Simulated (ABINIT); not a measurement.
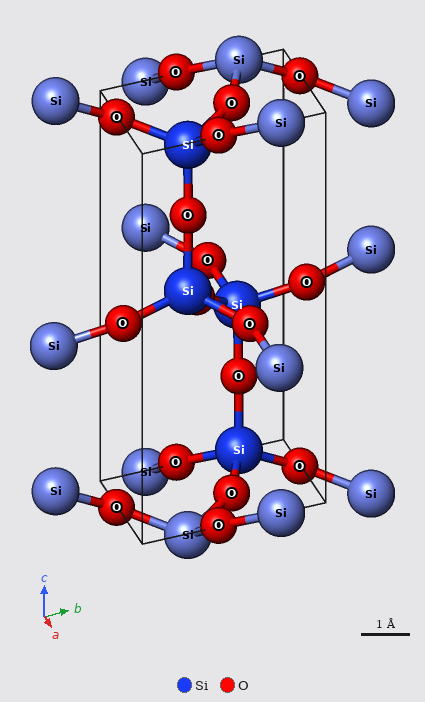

The structure (ball-and-stick view of the cell of the calculation, seen slightly off an axis; neighbours outside the cell are drawn fainter). An atom can appear more than once, as a periodic image.

**Single-point calculation, with input and output: SiO2 (part 1 of 2)**

SiO2 (P1, 12 atoms in the cell), computed with Kohn-Sham DFT of a periodic cell, PBE, JTH PAW PBE v2.0, no spin polarisation (ABINIT 10.8.3).

The structure derives from a Materials Project entry.

**The program's output**
```
.Version 10.8.3 of ABINIT
 Symmetries : space group P1 (#  1); Bravais aP (primitive triclinic)
================================================================================
 Values of the parameters that define the memory need of the present run
     intxc =       0    ionmov =       0      iscf =      17    lmnmax =       8
     lnmax =       4     mgfft =      72  mpssoang =       2    mqgrid =    4884
     natom =      12  nloc_mem =       2    nspden =       1   nspinor =       1
    nsppol =       1      nsym =       1    n1xccc =       1    ntypat =       2
    occopt =       3   xclevel =       2
       mpw =        6800          nfft =      145800          nkpt =          56
Pmy_natom=         3
 PAW method is used; the additional fine FFT grid is defined by:
   mgfftf=       100    nfftf =    360000
================================================================================
================================================================================

--------------------------------------------------------------------------------
------------- Echo of variables that govern the present computation ------------
--------------------------------------------------------------------------------
 -outvars: echo values of preprocessed input variables --------
            acell      1.0000000000E+00  1.0000000000E+00  1.0000000000E+00 Bohr
              amu      2.80855000E+01  1.59994000E+01
          chkprim           0
      chksymtnons           0
             ecut      2.30000000E+01 Hartree
           enunit           1
                       outvar_i_n : Printing only first  50 k-points.
              ixc          11
                       outvar_i_n : Printing only first  50 k-points.
         kptrlatt        6    0    0      0    6    0      0    0    3
          kptrlen      4.85195981E+01
            natom          12
            nband          40
            ngfft          45      45      72
          ngfftdg          60      60     100
             nkpt          56
            nstep         100
             nsym           1
           ntypat           2
                       prtocc : prtvol=0, do not print more k-points.
           occopt           3
        pawecutdg      4.50000000E+01 Hartree
          pawovlp      3.0000000000E+01
         pawxcdev           0
        prtebands           0
           prteig           0
           prtpot           1
         prtvclmb           1
           prtvha           1
            prtwf           0
            rprim      9.5791613548E+00  0.0000000000E+00  0.0000000000E+00
                      -4.7895806773E+00  8.2957970802E+00  0.0000000000E+00
                       0.0000000000E+00  0.0000000000E+00  1.6173199381E+01
          spgroup           1
           tolsym      1.00000000E-06
           tolvrs      1.00000000E-09
           tsmear      1.83747000E-03 Hartree
            typat      1  1  1  1  2  2  2  2  2  2  2  2
           useylm           1
                       outvars : Printing only first  50 k-points.
           xangst      1.9265015300E-02  2.9384240344E+00  3.7273929289E+00
                       1.4028662000E-02  2.9770731257E+00  5.3859424230E-01
                       2.5264010807E+00  1.4308153478E+00  4.7881919080E+00
                       2.4961716585E+00  1.4365003289E+00  7.9850270154E+00
                       2.0745463688E+00 -1.9908408600E-02 -1.0817929500E-02
                       1.9870769700E-02  2.9765243823E+00  2.1634917595E+00
                       2.5398366610E+00  1.4350692063E+00  6.4548548493E+00
                      -1.4468100002E+00  2.5713849756E+00  4.3152669483E+00
                       1.4405623666E+00  2.5665165247E+00  4.4760895000E-03
                       2.9274586031E+00 -2.5588999700E-02  4.2556057247E+00
                       1.0535132299E+00  1.8840905208E+00  4.2330797828E+00
                      -1.0726591219E+00  1.8299624772E+00  2.8071842400E-02
            xcart      3.6405602728E-02  5.5528166668E+00  7.0437517993E+00
                       2.6510329093E-02  5.6258528644E+00  1.0177956109E+00
                       4.7742061267E+00  2.7038491441E+00  9.0483713444E+00
                       4.7170807978E+00  2.7145922014E+00  1.5089514167E+01
                       3.9203244725E+00 -3.7621439857E-02 -2.0442924004E-02
                       3.7550312644E-02  5.6248158896E+00  4.0884069011E+00
                       4.7995956938E+00  2.7118877716E+00  1.2197907848E+01
                      -2.7340746566E+00  4.8592133682E+00  8.1546726925E+00
                       2.7222683402E+00  4.8500133293E+00  8.4585832701E-03
                       5.5320950048E+00 -4.8356201269E-02  8.0419293195E+00
                       1.9908514745E+00  3.5604150807E+00  7.9993614586E+00
                      -2.0270319668E+00  3.4581279026E+00  5.3048093986E-02
             xred      3.3847700022E-01  6.6935300046E-01  4.3552000029E-01
                       3.4184600023E-01  6.7815700046E-01  6.2931000042E-02
                       6.6136000045E-01  3.2593000021E-01  5.5946700038E-01
                       6.5604400043E-01  3.2722500022E-01  9.3299500064E-01
                       4.0698800027E-01 -4.5350000118E-03 -1.2639999992E-03
                       3.4293600023E-01  6.7803200045E-01  2.5278900017E-01
                       6.6449500045E-01  3.2689900023E-01  7.5420500051E-01
                       7.4529999916E-03  5.8574400039E-01  5.0420900035E-01
                       5.7650400038E-01  5.8463500040E-01  5.2299999961E-04
                       5.7459900038E-01 -5.8290000107E-03  4.9723800034E-01
                       4.2242300029E-01  4.2918300030E-01  4.9460600034E-01
                      -3.1820000001E-03  4.1685300028E-01  3.2800000009E-03
            znucl       14.00000    8.00000

================================================================================

 chkinp: Checking input parameters for consistency.

================================================================================
== DATASET  1 ==================================================================

--- !DatasetInfo
iteration_state: {dtset: 1, }
dimensions: {natom: 12, nkpt: 56, mband: 40, nsppol: 1, nspinor: 1, nspden: 1, mpw: 6800, }
cutoff_energies: {ecut:  23.0, pawecutdg:  45.0, }
electrons: {nelect:   6.40000000E+01, charge:   0.00000000E+00, occopt:   3.00000000E+00, tsmear:   1.83747000E-03, }
meta: {optdriver: 0, ionmov: 0, optcell: 0, iscf: 17, paral_kgb: 0, }
...

 Exchange-correlation functional for the present dataset will be:
  GGA: Perdew-Burke-Ernzerhof functional - ixc=11
  J.P.Perdew, K.Burke, M.Ernzerhof, PRL 77, 3865 (1996)

 Real(R)+Recip(G) space primitive vectors, cartesian coordinates (Bohr,Bohr^-1):
 R(1)=  9.5791614  0.0000000  0.0000000  G(1)=  0.1043933  0.0602715  0.0000000
 R(2)= -4.7895807  8.2957971  0.0000000  G(2)=  0.0000000  0.1205430  0.0000000
 R(3)=  0.0000000  0.0000000 16.1731994  G(3)=  0.0000000  0.0000000  0.0618307
 Unit cell volume ucvol=  1.2852321E+03 bohr^3
 Angles (23,13,12)=  9.00000000E+01  9.00000000E+01  1.20000000E+02 degrees

 Coarse grid specifications (used for wave-functions):

 getcut: wavevector=  0.0000  0.0000  0.0000  ngfft=  45  45  72
         ecut(hartree)=     23.000   => boxcut(ratio)=   2.06209

 Fine grid specifications (used for densities):

 getcut: wavevector=  0.0000  0.0000  0.0000  ngfft=  60  60 100
         ecut(hartree)=     45.000   => boxcut(ratio)=   2.04754

--- Pseudopotential description ------------------------------------------------
- pspini: atom type   1  psp file is ./Si.GGA_PBE-JTH.xml
 Pseudopotential format is: paw10
 basis_size (lnmax)=  4 (lmn_size=  8), orbitals=   0   0   1   1
 Spheres core radius: rc_sph= 1.90944987
 Shapefunction is BESSEL type: shapef(r,l)=aa(1,l)*jl(q(1,l)*r)+aa(2,l)*jl(q(2,l)*r)
 Radius for shape functions =  1.60149249
 Compensation charge density is not taken into account in XC energy/potential

- pspini: atom type   2  psp file is ./O.GGA_PBE-JTH.xml
 Pseudopotential format is: paw10
 basis_size (lnmax)=  4 (lmn_size=  8), orbitals=   0   0   1   1
 Spheres core radius: rc_sph= 1.41465230
 Shapefunction is SIN type: shapef(r)=[sin(pi*r/rshp)/(pi*r/rshp)]**2
 Radius for shape functions =  1.20231231
 Compensation charge density is not taken into account in XC energy/potential

   3.56251670E+03                                ecore*ucvol(ha*bohr**3)
--------------------------------------------------------------------------------

================================================================================

--- !BeginCycle
iteration_state: {dtset: 1, }
solver: {iscf: 17, nstep: 100, nline: 4, wfoptalg: 10, }
tolerances: {tolvrs: 1.00E-09, }
...

     iter   Etot(hartree)      deltaE(h)  residm     nres2
 ETOT  1  -146.13094412271    -1.461E+02 4.514E-02 1.858E+02
 ETOT  2  -145.80695336658     3.240E-01 1.732E-02 5.930E+01
 ETOT  3  -145.74707369134     5.988E-02 3.817E-03 3.992E+00
 ETOT  4  -145.74618156252     8.921E-04 3.708E-03 1.331E-01
 ETOT  5  -145.74716131423    -9.798E-04 7.657E-04 3.855E-02
 ETOT  6  -145.74775005169    -5.887E-04 1.203E-03 1.019E-02
 ETOT  7  -145.74799893121    -2.489E-04 1.179E-03 2.341E-03
 ETOT  8  -145.74805843204    -5.950E-05 6.112E-04 6.533E-04
 ETOT  9  -145.74806496169    -6.530E-06 3.913E-04 1.457E-04
 ETOT 10  -145.74806378090     1.181E-06 1.124E-04 5.434E-05
 ETOT 11  -145.74806327486     5.060E-07 9.384E-05 3.482E-05
 ETOT 12  -145.74806254915     7.257E-07 5.568E-05 1.830E-05
 ETOT 13  -145.74806216137     3.878E-07 5.039E-05 9.309E-06
 ETOT 14  -145.74806184215     3.192E-07 5.443E-05 4.023E-06
 ETOT 15  -145.74806163704     2.051E-07 4.662E-05 7.575E-07
 ETOT 16  -145.74806164073    -3.693E-09 4.849E-05 2.661E-06
 ETOT 17  -145.74806165735    -1.662E-08 3.940E-05 3.372E-06
 ETOT 18  -145.74806166178    -4.433E-09 3.944E-05 4.785E-06
 ETOT 19  -145.74806165869     3.090E-09 3.069E-05 3.526E-06
 ETOT 20  -145.74806165307     5.626E-09 2.980E-05 2.221E-06
 ETOT 21  -145.74806165253     5.352E-10 2.241E-05 1.892E-06
 ETOT 22  -145.74806165225     2.829E-10 2.130E-05 1.312E-06
 ETOT 23  -145.74806165339    -1.137E-09 1.562E-05 1.176E-06
 ETOT 24  -145.74806165063     2.754E-09 1.465E-05 2.559E-07
 ETOT 25  -145.74806164824     2.395E-09 1.058E-05 2.593E-07
 ETOT 26  -145.74806164752     7.199E-10 9.841E-06 1.635E-07
 ETOT 27  -145.74806164736     1.584E-10 8.253E-06 1.052E-07
 ETOT 28  -145.74806164726     9.553E-11 8.752E-06 2.313E-08
 ETOT 29  -145.74806164715     1.147E-10 9.094E-06 4.331E-09
 ETOT 30  -145.74806164713     2.132E-11 9.579E-06 7.337E-09
 ETOT 31  -145.74806164711     1.921E-11 9.830E-06 1.152E-09
 ETOT 32  -145.74806164711     1.762E-12 1.028E-05 2.088E-09
 ETOT 33  -145.74806164710     4.832E-12 1.041E-05 8.761E-11

 At SCF step   33       nres2   =  8.76E-11 < tolvrs=  1.00E-09 =>converged.

 Cartesian components of stress tensor (hartree/bohr^3)
  sigma(1 1)=  1.32122589E-05  sigma(3 2)=  2.21687533E-05
  sigma(2 2)= -1.47148686E-04  sigma(3 1)=  8.80878739E-06
  sigma(3 3)= -1.46358506E-04  sigma(2 1)=  8.26342193E-05
```

The PBE single point behind this (12 atoms in its input) needed 15 min of wall time on 4 MPI ranks of Arm Neoverse N1. The command was `mpirun --bind-to none -np 4 abinit run.abi > log 2>&1`. The host was shared, so the time is rough.
